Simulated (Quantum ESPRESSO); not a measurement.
Geometry relaxation of Ta (part 1 of 2)

- system: Ta (Cmcm, 2 atoms in the cell)
- method: Kohn-Sham DFT of a periodic cell, PBEsol, GBRV 1.5 PBEsol, no spin polarisation (Quantum ESPRESSO 7.5)

The structure derives from a Materials Project entry. The run did not end well.

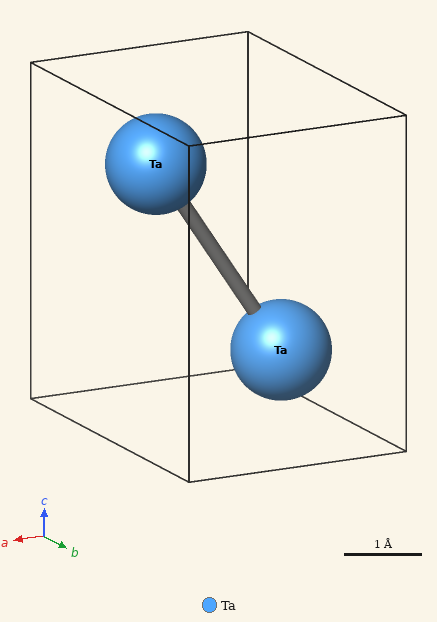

**Figure 1.** The input geometry (ball-and-stick view of the cell of the calculation, seen at an oblique angle). An atom can appear more than once, as a periodic image. Near neighbours in the periodic cell (some may lie outside the picture): Ta has 12 Ta at 2.91 to 3.09 Å.

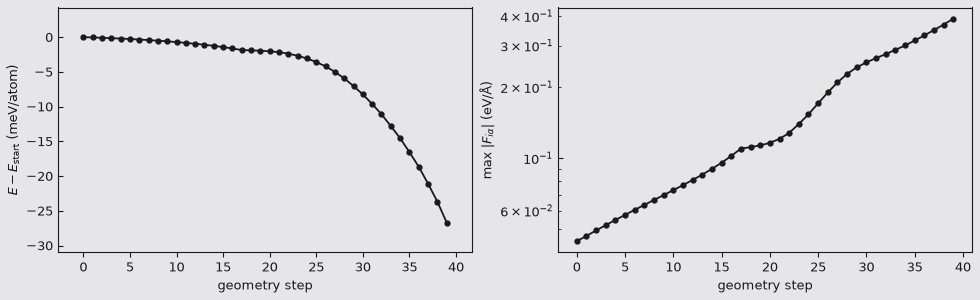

**Figure 2.** Progress of the relaxation, step by step (steps are counted from 0).

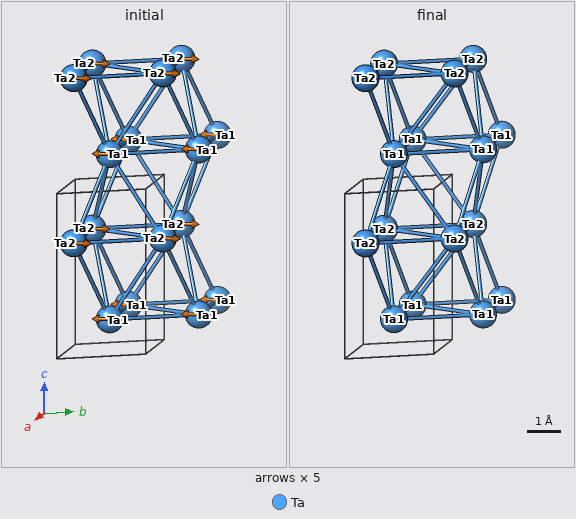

**Figure 3.** Before (left) and after (right) the relaxation, at one scale (ball-and-stick view of the cell of the calculation, repeated 2 × 2 × 2, seen slightly off an axis). The orange arrows give the displacements, magnified 5 times. The relaxation stopped without meeting its thresholds, so the last structure isn't shown to be converged. The largest moves, 0.12 Å, are those of Ta1 and Ta2. The cell doesn't change. Among the contacts that change: Ta1–Ta2 3.078 → 3.211 Å. The space group stays Cmcm (No. 63). The energy falls by 26.7 meV per atom in 39 geometry steps. The largest force component goes from 0.045 to 0.39 eV/Å. (Atoms are counted from 1 in the order of the input.)

The input and output of the run follow.

Input
```
&CONTROL
  calculation = 'relax'
  prefix = 'pwscf'
  outdir = './tmp'
  pseudo_dir = './pseudo'
  tprnfor = .true.
  tstress = .true.
  disk_io = 'low'
  nstep = 40
  forc_conv_thr = 0.0004
  etot_conv_thr = 1d-05
/
&SYSTEM
  ibrav = 0
  nat = 2
  ntyp = 1
  ecutwfc = 56
  ecutrho = 448
  nbnd = 20
  occupations = 'smearing'
  smearing = 'fd'
  degauss = 0.00367493
/
&ELECTRONS
  conv_thr = 4d-10
  electron_maxstep = 120
  mixing_beta = 0.5
/
&IONS
  ion_dynamics = 'bfgs'
/
ATOMIC_SPECIES
Ta   180.9479 ta_pbesol_v1.uspp.F.UPF
CELL_PARAMETERS angstrom
   2.9293757933    0.0000000000    0.0000000000
  -1.4646878967    2.5117958953    0.0000000000
   0.0000000000    0.0000000000    5.1662740000
ATOMIC_POSITIONS angstrom
Ta    -0.0000000002    1.6745305970    1.2915685000
Ta     1.4646878968    0.8372652983    3.8747055000
K_POINTS automatic
11 11 5 0 0 0
```

Run as:
```bash
OMP_NUM_THREADS=1 mpirun -n 2 pw.x -nk 2 -in pw.in > pw.out
```

Output
```
This program is part of the open-source Quantum ESPRESSO suite
     for quantum simulation of materials; please cite
         "P. Giannozzi et al., J. Phys.:Condens. Matter 21 395502 (2009);
         "P. Giannozzi et al., J. Phys.:Condens. Matter 29 465901 (2017);
         "P. Giannozzi et al., J. Chem. Phys. 152 154105 (2020);
          URL
     in publications or presentations arising from this work. More details at

     Message from routine setup:
     using ibrav=0 with symmetry is DISCOURAGED, use correct ibrav instead

     K-points division:     npool     =       2
     Subspace diagonalization in iterative solution of the eigenvalue problem:
     a serial algorithm will be used

     G-vector sticks info
     --------------------
     sticks:   dense  smooth     PW     G-vecs:    dense   smooth      PW
     Sum         937     467    151                41053    14529    2555

     Using Slab Decomposition

     bravais-lattice index     =            0
     lattice parameter (alat)  =       5.5357  a.u.
     unit-cell volume          =     256.5272 (a.u.)^3
     number of atoms/cell      =            2
     number of atomic types    =            1
     number of electrons       =        26.00
     number of Kohn-Sham states=           20
     kinetic-energy cutoff     =      56.0000  Ry
     charge density cutoff     =     448.0000  Ry
     scf convergence threshold =      4.0E-10
     mixing beta               =       0.5000
     number of iterations used =            8  plain     mixing
     energy convergence thresh.=      1.0E-05
     force convergence thresh. =      4.0E-04
     Exchange-correlation= SLA  PW   PSX  PSC
                           (   1   4  10   8   0   0   0)
     nstep                     =           40

     celldm(1)=   5.535718  celldm(2)=   0.000000  celldm(3)=   0.000000
     celldm(4)=   0.000000  celldm(5)=   0.000000  celldm(6)=   0.000000

     crystal axes: (cart. coord. in units of alat)
               a(1) = (   1.000000   0.000000   0.000000 )
               a(2) = (  -0.500000   0.857451   0.000000 )
               a(3) = (   0.000000   0.000000   1.763609 )

     reciprocal axes: (cart. coord. in units 2 pi/alat)
               b(1) = (  1.000000  0.583124 -0.000000 )
               b(2) = (  0.000000  1.166248  0.000000 )
               b(3) = (  0.000000 -0.000000  0.567019 )

     PseudoPot. # 1 for Ta read from file:
     ta_pbesol_v1.uspp.F.UPF
     Pseudo is Ultrasoft + core correction, Zval = 13.0
     Generated by new atomic code, or converted to UPF format
     Using radial grid of  921 points,  7 beta functions with:
                l(1) =   0
                l(2) =   0
                l(3) =   1
                l(4) =   1
                l(5) =   2
                l(6) =   2
                l(7) =   3
     Q(r) pseudized with  6 coefficients,  rinner =    1.300   1.300   1.300
                                                       1.300   1.300   1.300
                                                       1.300

     atomic species   valence    mass     pseudopotential
     Ta               13.00   180.94790     Ta( 1.00)

      8 Sym. Ops., with inversion, found ( 4 have fractional translation)

   Cartesian axes

     site n.     atom                  positions (alat units)
         1        Ta     tau(   1) = (  -0.0000000   0.5716339   0.4409023  )
         2        Ta     tau(   2) = (   0.5000000   0.2858170   1.3227069  )

     number of k points=   108  Fermi-Dirac smearing, width (Ry)=  0.0037

     Number of k-points >= 100: set verbosity='high' to print them.

     Dense  grid:    41053 G-vectors     FFT dimensions: (  40,  40,  72)

     Smooth grid:    14529 G-vectors     FFT dimensions: (  27,  27,  48)

     Initial potential from superposition of free atoms

     starting charge      25.9980, renormalised to      26.0000

     negative rho (up, down):  1.856E-01 0.000E+00
     Starting wfcs are   26 randomized atomic wfcs

     Self-consistent Calculation

     iteration #  1     ecut=    56.00 Ry     beta= 0.50
     Davidson diagonalization with overlap
     ethr =  1.00E-02,  avg # of iterations =  2.0

     Threshold (ethr) on eigenvalues was too large:
     Diagonalizing with lowered threshold

     Davidson diagonalization with overlap
     ethr =  1.79E-04,  avg # of iterations =  2.5

     negative rho (up, down):  1.900E-01 0.000E+00

     total energy              =    -283.45842406 Ry
     estimated scf accuracy    <       0.05370332 Ry

     iteration #  2     ecut=    56.00 Ry     beta= 0.50
     Davidson diagonalization with overlap
     ethr =  2.07E-04,  avg # of iterations =  2.0

     negative rho (up, down):  1.938E-01 0.000E+00

     total energy              =    -283.46144740 Ry
     estimated scf accuracy    <       0.00466470 Ry

     iteration #  3     ecut=    56.00 Ry     beta= 0.50
     Davidson diagonalization with overlap
     ethr =  1.79E-05,  avg # of iterations =  2.1

     negative rho (up, down):  1.956E-01 0.000E+00

     total energy              =    -283.46194789 Ry
     estimated scf accuracy    <       0.00026013 Ry

     iteration #  4     ecut=    56.00 Ry     beta= 0.50
     Davidson diagonalization with overlap
     ethr =  1.00E-06,  avg # of iterations =  2.1

     negative rho (up, down):  1.956E-01 0.000E+00

     total energy              =    -283.46196307 Ry
     estimated scf accuracy    <       0.00000681 Ry

     iteration #  5     ecut=    56.00 Ry     beta= 0.50
     Davidson diagonalization with overlap
     ethr =  2.62E-08,  avg # of iterations =  2.2

     negative rho (up, down):  1.956E-01 0.000E+00

     total energy              =    -283.46196486 Ry
     estimated scf accuracy    <       0.00000036 Ry

     iteration #  6     ecut=    56.00 Ry     beta= 0.50
     Davidson diagonalization with overlap
     ethr =  1.37E-09,  avg # of iterations =  2.0

     negative rho (up, down):  1.956E-01 0.000E+00

     total energy              =    -283.46196490 Ry
     estimated scf accuracy    <       0.00000002 Ry

     iteration #  7     ecut=    56.00 Ry     beta= 0.50
     Davidson diagonalization with overlap
     ethr =  8.22E-11,  avg # of iterations =  1.2

     negative rho (up, down):  1.956E-01 0.000E+00

     total energy              =    -283.46196490 Ry
     estimated scf accuracy    <          3.1E-09 Ry

     iteration #  8     ecut=    56.00 Ry     beta= 0.50
     Davidson diagonalization with overlap
     ethr =  1.21E-11,  avg # of iterations =  2.0

     negative rho (up, down):  1.956E-01 0.000E+00

     End of self-consistent calculation

     Number of k-points >= 100: set verbosity='high' to print the bands.

     the Fermi energy is    17.7838 ev

!    total energy              =    -283.46196490 Ry
     estimated scf accuracy    <          2.4E-11 Ry
     smearing contrib. (-TS)   =      -0.00146406 Ry
     internal energy E=F+TS    =    -283.46050084 Ry

     The total energy is F=E-TS. E is the sum of the following terms:
     one-electron contribution =     -35.94982261 Ry
     hartree contribution      =      29.78734406 Ry
     xc contribution           =     -83.92266871 Ry
     ewald contribution        =    -193.37535358 Ry

     convergence has been achieved in   8 iterations

     negative rho (up, down):  1.956E-01 0.000E+00

     Forces acting on atoms (cartesian axes, Ry/au):

     atom    1 type  1   force =     0.00000000   -0.00173538    0.00000000
     atom    2 type  1   force =     0.00000000    0.00173538    0.00000000

     Total force =     0.002454     Total SCF correction =     0.000000

     Computing stress (Cartesian axis) and pressure

     negative rho (up, down):  1.956E-01 0.000E+00
          total   stress  (Ry/bohr**3)                   (kbar)     P=      -92.25
  -0.00072738  -0.00000000   0.00000000         -107.00       -0.00        0.00
  -0.00000000  -0.00066415   0.00000000           -0.00      -97.70        0.00
   0.00000000   0.00000000  -0.00048988            0.00        0.00      -72.06

     BFGS Geometry Optimization
     Energy error            =      6.0E-06 Ry
     Gradient error          =      1.7E-03 Ry/Bohr

     number of scf cycles    =   1
     number of bfgs steps    =   0

     energy             new  =    -283.4619648975 Ry

     new trust radius        =       0.0017353779 bohr
     new conv_thr            =       0.0000000004 Ry

ATOMIC_POSITIONS (angstrom)
Ta              -0.0000000002        1.6736122746        1.2915685000
Ta               1.4646878968        0.8381836207        3.8747055000

     NEW-OLD atomic charge density approx. for the potential

     negative rho (up, down):  1.956E-01 0.000E+00

     Self-consistent Calculation

     iteration #  1     ecut=    56.00 Ry     beta= 0.50
     Davidson diagonalization with overlap
     ethr =  1.00E-06,  avg # of iterations =  2.0

     Threshold (ethr) on eigenvalues was too large:
     Diagonalizing with lowered threshold

     Davidson diagonalization with overlap
     ethr =  4.92E-10,  avg # of iterations =  3.4

     negative rho (up, down):  1.956E-01 0.000E+00

     total energy              =    -283.46197108 Ry
     estimated scf accuracy    <       0.00000014 Ry

     iteration #  2     ecut=    56.00 Ry     beta= 0.50
     Davidson diagonalization with overlap
     ethr =  5.38E-10,  avg # of iterations =  1.0

     negative rho (up, down):  1.956E-01 0.000E+00

     total energy              =    -283.46197108 Ry
     estimated scf accuracy    <       0.00000002 Ry

[... 179 further cycles ...]
     iteration #  1     ecut=    56.00 Ry     beta= 0.50
     Davidson diagonalization with overlap
     ethr =  1.00E-06,  avg # of iterations =  3.6

     Threshold (ethr) on eigenvalues was too large:
     Diagonalizing with lowered threshold

     Davidson diagonalization with overlap
     ethr =  3.15E-08,  avg # of iterations =  1.8

     negative rho (up, down):  1.961E-01 0.000E+00

     total energy              =    -283.46544668 Ry
     estimated scf accuracy    <       0.00000832 Ry

     iteration #  2     ecut=    56.00 Ry     beta= 0.50
     Davidson diagonalization with overlap
     ethr =  3.20E-08,  avg # of iterations =  1.0

     negative rho (up, down):  1.961E-01 0.000E+00

     total energy              =    -283.46544685 Ry
     estimated scf accuracy    <       0.00000145 Ry

     iteration #  3     ecut=    56.00 Ry     beta= 0.50
     Davidson diagonalization with overlap
     ethr =  5.57E-09,  avg # of iterations =  1.0

     negative rho (up, down):  1.961E-01 0.000E+00

     total energy              =    -283.46544690 Ry
     estimated scf accuracy    <       0.00000005 Ry

     iteration #  4     ecut=    56.00 Ry     beta= 0.50
     Davidson diagonalization with overlap
     ethr =  2.07E-10,  avg # of iterations =  1.1

     negative rho (up, down):  1.961E-01 0.000E+00

     total energy              =    -283.46544690 Ry
     estimated scf accuracy    <          3.3E-10 Ry

     iteration #  5     ecut=    56.00 Ry     beta= 0.50
     Davidson diagonalization with overlap
     ethr =  1.26E-12,  avg # of iterations =  2.7

     negative rho (up, down):  1.961E-01 0.000E+00

     End of self-consistent calculation

     Number of k-points >= 100: set verbosity='high' to print the bands.

     the Fermi energy is    17.7333 ev

!    total energy              =    -283.46544690 Ry
     estimated scf accuracy    <          7.6E-12 Ry
     smearing contrib. (-TS)   =      -0.00153642 Ry
     internal energy E=F+TS    =    -283.46391049 Ry

     The total energy is F=E-TS. E is the sum of the following terms:
     one-electron contribution =     -35.98627456 Ry
     hartree contribution      =      29.79561479 Ry
     xc contribution           =     -83.92239045 Ry
     ewald contribution        =    -193.35086026 Ry

     convergence has been achieved in   5 iterations

     negative rho (up, down):  1.961E-01 0.000E+00

     Forces acting on atoms (cartesian axes, Ry/au):

     atom    1 type  1   force =    -0.00000000   -0.01434070    0.00000000
     atom    2 type  1   force =     0.00000000    0.01434070    0.00000000

     Total force =     0.020281     Total SCF correction =     0.000007

     Computing stress (Cartesian axis) and pressure

     negative rho (up, down):  1.961E-01 0.000E+00
          total   stress  (Ry/bohr**3)                   (kbar)     P=      -93.07
  -0.00044623  -0.00000000   0.00000000          -65.64       -0.00        0.00
  -0.00000000  -0.00081415   0.00000000           -0.00     -119.77        0.00
   0.00000000   0.00000000  -0.00063763            0.00        0.00      -93.80

     Energy error            =      3.8E-04 Ry
     Gradient error          =      1.4E-02 Ry/Bohr

     number of scf cycles    =  39
     number of bfgs steps    =  38

     energy             old  =    -283.4650667135 Ry
     energy             new  =    -283.4654469036 Ry

     CASE: energy            _new < energy            _old

     WARNING: bfgs curvature condition failed, Theta= 0.759
     new trust radius        =       0.0149660534 bohr
     new conv_thr            =       0.0000000001 Ry

ATOMIC_POSITIONS (angstrom)
Ta              -0.0000000002        1.5582379846        1.2915685000
Ta               1.4646878968        0.9535579107        3.8747055000

     NEW-OLD atomic charge density approx. for the potential

     negative rho (up, down):  1.960E-01 0.000E+00

     Self-consistent Calculation

     iteration #  1     ecut=    56.00 Ry     beta= 0.50
     Davidson diagonalization with overlap
     ethr =  1.00E-06,  avg # of iterations =  3.7

     Threshold (ethr) on eigenvalues was too large:
     Diagonalizing with lowered threshold

     Davidson diagonalization with overlap
     ethr =  3.87E-08,  avg # of iterations =  1.6

     negative rho (up, down):  1.960E-01 0.000E+00

     total energy              =    -283.46588866 Ry
     estimated scf accuracy    <       0.00001017 Ry
```

Time and hardware: the PBEsol relaxation behind this (2 atoms in its input) lasted 14 min of wall time on 2 MPI ranks of Arm Neoverse V1. The host was shared with other jobs, which can slow a run.
